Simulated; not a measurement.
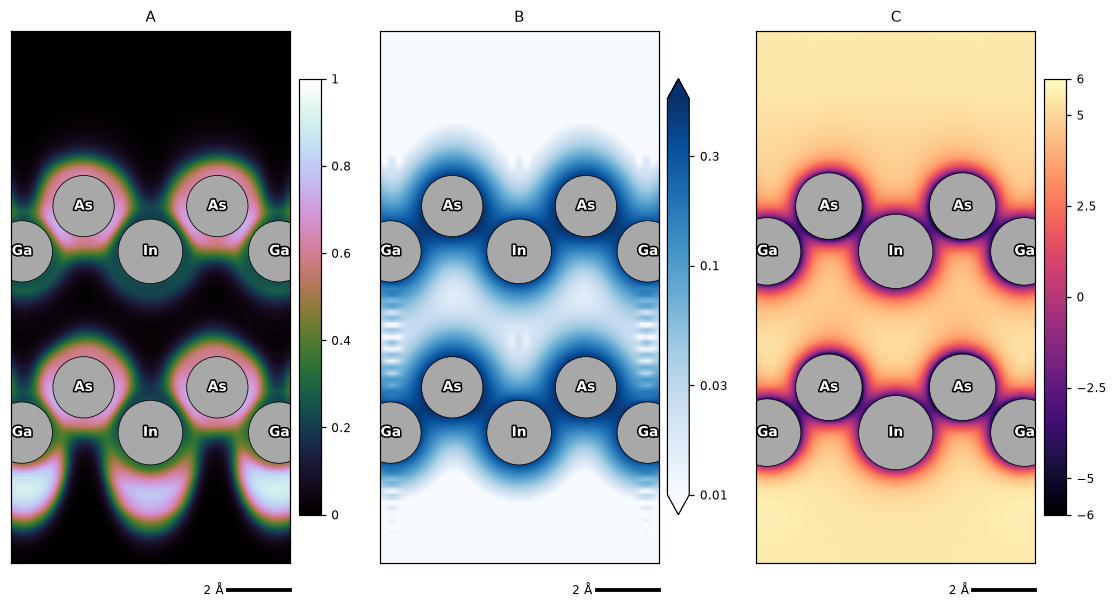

In2Ga2As3 (slab): 3 fields on the (11̄0) plane of the calculation cell, a cut from vacuum to vacuum, with unlabelled colour scales. Grey discs cover the atomic cores.

Not relaxed (largest force component 0.6 eV/Å).

These are results of an electronic-structure code, DFT PBEsol, scalar-relativistic, plane waves, PAW, not measurements.

Q: Which field does each panel show? The fields are: electron localisation function, electrostatic potential energy of an electron and valence pseudo-density.

A: Panel A: electron localisation function. Panel B: valence pseudo-density. Panel C: electrostatic potential energy of an electron (low next to the atoms, rising into the space between them). From the grid: Ga–As (2.48 Å): the density is about 0.45 e/Å³ at the midpoint; the ELF peaks at about 0.75 between the atoms. In–As (2.61 Å): ρ at the midpoint is about 0.41 e/Å³; the ELF is about 0.50 at the midpoint.

Run time: the PBEsol single point behind this (14 atoms in its input) needed 6 min of wall time on one thread of Arm Neoverse V2, with a peak memory of 1.7 GiB. The host was shared with other jobs. The program was a development build.
